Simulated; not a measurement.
System: CsBr, space group Pm-3m (No. 221).

Starting cell:
```xyz
2
Lattice="4.3256 0.0000 0.0000 0.0000 4.3256 0.0000 0.0000 0.0000 4.3256" Properties=species:S:1:pos:R:3 pbc="T T T"
Cs    0.0000    0.0000    0.0000
Br    2.1628    2.1628    2.1628
```

Calculation: all-electron LAPW DFT, no spin polarisation; energies at scaled volumes of the given cell, shape and fractions fixed, counted from the fit's minimum, third-order Birch-Murnaghan fit. Level: PBEsol.

k mesh 6×6×6; occupations Fermi–Dirac; smearing width 0.05 eV; potentials all electron LAPW, scalar relativistic; program settings basis error eV/atom 0.001.

Describe the result: the energy and pressure against volume. The volume takes the values 38.04, 38.85, 39.66, 40.47, 41.28, 42.09, 42.90 Å³/atom.

A third-order Birch–Murnaghan fit gives V0 = 38.18 Å³/atom, B0 = 15.9 GPa and B′ = 5.4. The energy rises from 0.02 meV/atom at volume 38.04 Å³/atom to 22.56 meV/atom at 42.90 Å³/atom. The pressure falls from 0.06 GPa at volume 38.04 Å³/atom to −1.35 GPa at 42.90 Å³/atom.

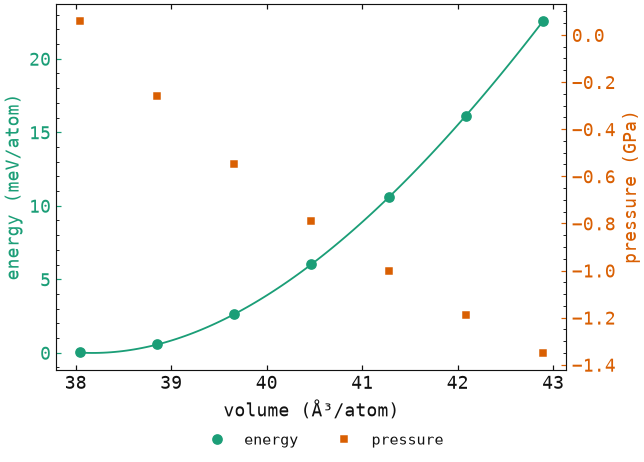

Note: the fit and the printed pressures may not fully agree, or the minimum may lie near the end of the range.

Time and hardware: the PBEsol equation of state behind this (2 atoms in its input) needed 40 s of wall time on one thread of Intel Xeon at 2.7 GHz. The host was shared, and the program was a development build.
